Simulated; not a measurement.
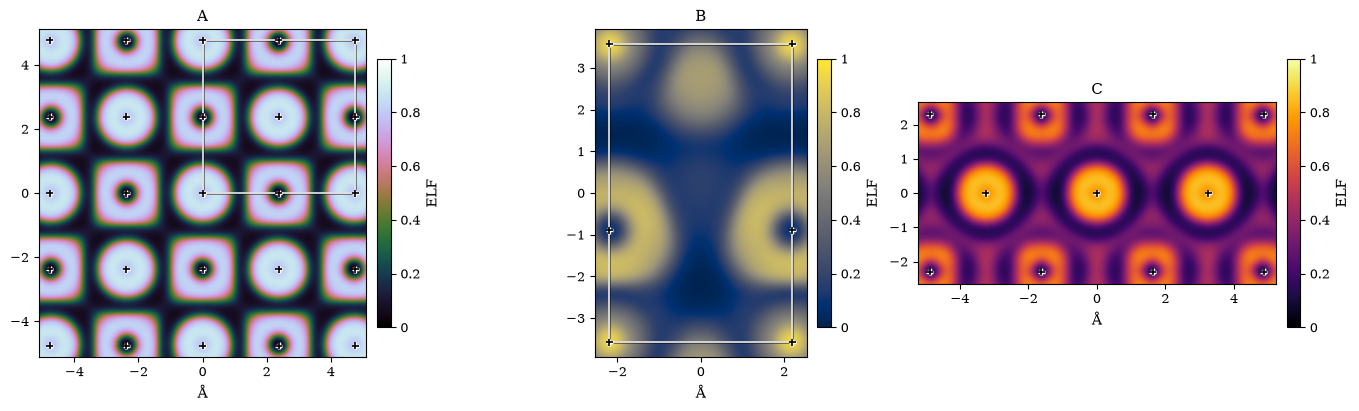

The electron localisation function of 3 systems, each on a plane through atoms (crosses mark nuclei in the plane).

Method: DFT PBE, scalar-relativistic, plane waves, PAW.

System 1: HfRu, the (011) plane of the conventional cell. Space group Pm-3m; computed without spin polarisation.

```cif
data_structure
_symmetry_space_group_name_H-M 'P 1'
_symmetry_Int_Tables_number 1
_cell_length_a 3.2481
_cell_length_b 3.2481
_cell_length_c 3.2481
_cell_angle_alpha 90.000
_cell_angle_beta 90.000
_cell_angle_gamma 90.000
_cell_volume 34.27
loop_
_atom_site_label
_atom_site_type_symbol
_atom_site_fract_x
_atom_site_fract_y
_atom_site_fract_z
_atom_site_occupancy
Hf1 Hf 0.00000 0.00000 0.00000 1
Ru1 Ru 0.50000 0.50000 0.50000 1
```

System 2: LuN, the (100) plane of the conventional cell. Space group Fm-3m.

```
CELL_PARAMETERS angstrom
4.76202 0.00000 0.00000
0.00000 4.76202 0.00000
0.00000 0.00000 4.76202
ATOMIC_POSITIONS crystal
Lu 0.00000 0.00000 0.00000
Lu 0.50000 0.50000 0.00000
Lu 0.50000 0.00000 0.50000
Lu 0.00000 0.50000 0.50000
N 0.50000 0.00000 0.00000
N 0.00000 0.50000 0.00000
N 0.00000 0.00000 0.50000
N 0.50000 0.50000 0.50000
```

System 3: CdSe, the (100) plane of the conventional cell. Space group P6₃mc.

```cif
data_structure
_symmetry_space_group_name_H-M 'P 1'
_symmetry_Int_Tables_number 1
_cell_length_a 4.3826
_cell_length_b 4.3826
_cell_length_c 7.1556
_cell_angle_alpha 90.000
_cell_angle_beta 90.000
_cell_angle_gamma 120.000
_cell_volume 119.02
loop_
_atom_site_label
_atom_site_type_symbol
_atom_site_fract_x
_atom_site_fract_y
_atom_site_fract_z
_atom_site_occupancy
Cd1 Cd 0.33333 0.66667 0.00461 1
Cd2 Cd 0.66667 0.33333 0.50461 1
Se1 Se 0.33333 0.66667 0.38039 1
Se2 Se 0.66667 0.33333 0.88039 1
```

Which map belongs to which system?

Panel A is system 2, LuN: the plane holds Lu and N. Lu–N (2.38 Å): the ELF peaks at about 0.80 in the valence shell of N, 0.7 Å from its nucleus, and drops to about 0.15 between the two atoms (no shared electron pair shows on this line). Panel B is system 3, CdSe: the plane holds Cd and Se. Cd–Se (2.69 Å): the ELF is about 0.40 at the midpoint and 0.15 at its lowest between the atoms. Panel C is system 1, HfRu: the plane holds Hf and Ru. Hf–Ru (2.81 Å): the ELF is about 0.25 at the midpoint (no localised pair shows between them).

Wall time of the runs: PBE single point (2 atoms), 25 s on one thread; PBE cell relaxation (2 runs, 2 to 4 atoms), 26 to 40 s each on 1 to 2 threads. They ran on Arm Neoverse V1 or Arm Neoverse V2. Launch command of the longest: `dft run input.yaml --threads 2 --pin off --max-ram 5120MiB --backend cpu --events-out ev --progress --plain --runs-dir out`. The times give a sense of scale, and aren't a controlled comparison. The hosts were shared, and the program was a development build.
